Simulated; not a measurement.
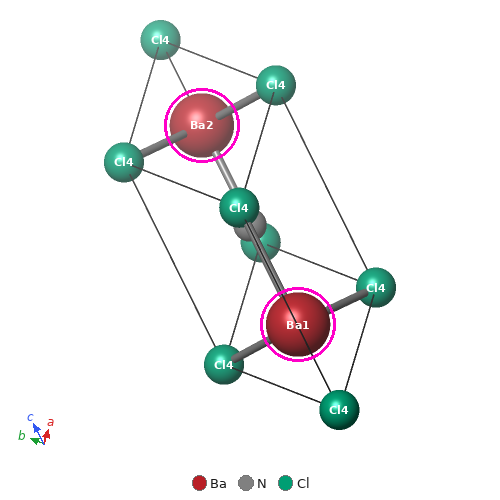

The system is Ba2NCl (R-3m, No. 166; 4 atoms in the cell); the picture shows the reference structure. 
- The energy is mapped over a free internal coordinate and the cell.
- Coordinates scanned: (1) shift of Ba1 along [0 0 1] of the conventional cell, Cartesian (0 0 1), its symmetry partners moved as symmetry demands (measured in the relaxed cell); (2) c/a of the conventional cell at fixed volume.
- Nothing is relaxed (all other coordinates fixed).
- The grid has 7 × 7 points.
- Points are written as (first, second).
- Energies: meV/atom, counted from the lowest grid point.
- These are results of DFT PBE, scalar-relativistic, plane waves, PAW, not measurements. Settings: cutoff 520 eV, k-mesh 9×9×9, gaussian smearing 0.05 eV, no spin polarisation.

Its coordinates:

```
CELL_PARAMETERS angstrom
2.06139 1.19015 7.65940
-2.06139 1.19015 7.65940
0.00000 -2.38029 7.65940
ATOMIC_POSITIONS crystal
Ba 0.23093 0.23093 0.23093
Ba 0.76907 0.76907 0.76907
N 0.50000 0.50000 0.50000
Cl 0.00000 0.00000 0.00000
```

The input of one point:

```yaml
crystal:
  lattice:
    - [2.0613928778, 1.1901457329, 7.6594033002]
    - [-2.0613928778, 1.1901457329, 7.6594033002]
    - [0.0, -2.3802914658, 7.6594033002]
  atoms:
    - { symbol: Ba, position: [0.2309281092, 0.2309281092, 0.2309281092] }
    - { symbol: Ba, position: [0.7690718908, 0.7690718908, 0.7690718908] }
    - { symbol: "N", position: [0.5, 0.5, 0.5] }
    - { symbol: Cl, position: [0.0, 0.0, 0.0] }
basis:
  ecutwfc: 520.0
kpoints:
  mp_grid: { grid: [9, 9, 9] }
hamiltonian:
  xc: pbe
scf:
  occupations: { method: gaussian, width: 0.05 }
output:
  forces: true
  stress: true
  eigenvalues: true
  write_density: true
  write_potential: true
  elf: true
  volumetric_format: npy
```

Range: shift of Ba1 along [0 0 1] of the conventional cell, Cartesian (0 0 1), its symmetry partners moved as symmetry demands (measured in the relaxed cell) from −0.15 to 0.15 Å; c/a of the conventional cell at fixed volume from 5.128 to 6.019.

Question: What landscape does the calculation give?

Answer: The lowest grid point is at (0.00 Å, 5.573). No other kind of well shows on this grid. The highest grid point, (0.15 Å, 6.019), lies 105 meV/atom above the lowest. Round the minimum the valley is somewhat tilted: raising the first coordinate shifts the best value of the second coordinate downwards (coupling k₁₂/√(k₁₁k₂₂) about 0.3). The gap on the k-mesh is 1.2 eV at the lowest point and runs from 0.7 to 1.4 eV over the map.

```csv
"second ↓, first →",−0.15,−0.10,−0.05,0.00,0.05,0.10,0.15
6.019,66,35,20,19,33,62,105
5.871,60,28,11,8,20,45,85
5.722,56,25,7,2,11,33,69
5.573,56,25,6,0,6,26,58
5.425,59,29,10,2,6,23,52
5.276,66,36,17,8,11,25,50
5.128,75,47,27,18,19,31,53
```

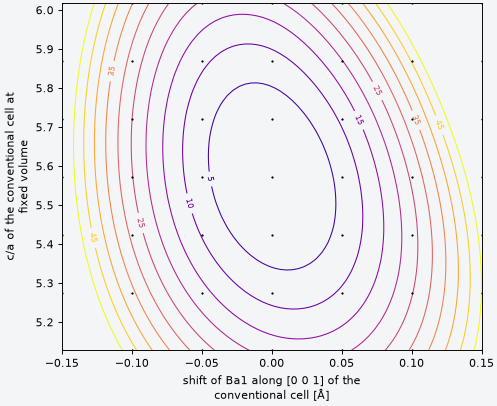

The picture shows contour lines labelled in meV/atom (none above 50), dots at the grid points. Between grid points the surface is interpolated.

Time for the 49 points that were run: 12 min on 1 thread of Arm Neoverse V2 (shared host).
